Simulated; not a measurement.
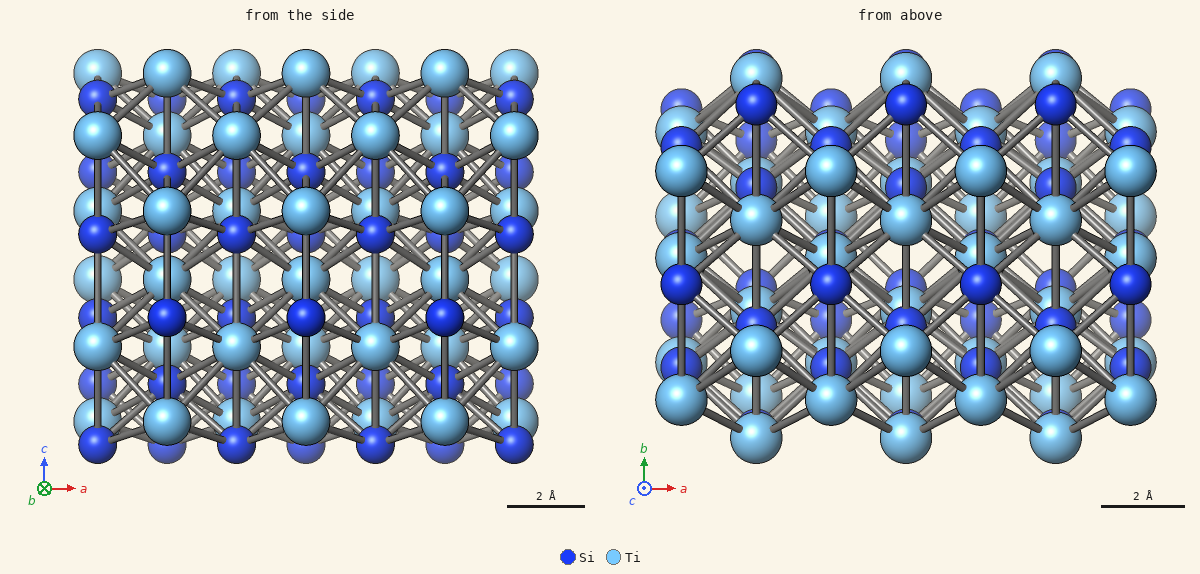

A ball-and-stick picture of a periodic slab, seen from the side and from above. The surface normal points up in side views; the vacuum is left out. 3×1 cells are drawn in the plane, with atoms at the edges repeated.

The cell holds 12 Ti, 12 Si. The slab was cut from bulk TiSi (Cmmm).

How is each face terminated?

Answer. The top face ends in Ti, the bottom face in Si. The faces differ, so the slab can carry a dipole.

How far does the slab extend along the normal?

Answer. About 10 Å from the lowest to the highest atom.

What layers make up the slab, from top to bottom?

Answer. Twelve planes: Ti / Si / Ti / Si / Ti / Si / Ti / Si / Ti / Si / Ti / Si.

Give the Miller indices of the face.

Answer. (0 1 1).

All computed values are from DFT PBE, scalar-relativistic, plane waves, PAW. Settings: 420 eV cutoff, a 10×4×1 mesh of k-points, Gaussian smearing of 0.1 eV, no spin polarisation.

What is the work function on either side?

Answer. 3.09 eV at the top and 4.55 eV at the bottom.

Starting structure: a structure based on an entry of the Crystallography Open Database, from which, or from its relaxed cell, a slab was cut. The atoms were relaxed in a fixed cell with the program, DFT PBE, scalar-relativistic, plane waves, PAW.

The PBE relaxation behind this (24 atoms in its input) needed 37 min (wall time) on 2 threads of Arm Neoverse V1, with a peak memory of 2.1 GiB. Command: `dft run input.yaml --threads 2 --pin off --max-ram 5120MiB --backend cpu --events-out ev --progress --plain --runs-dir out`. The host was shared, so the time is rough. The program was a development build.
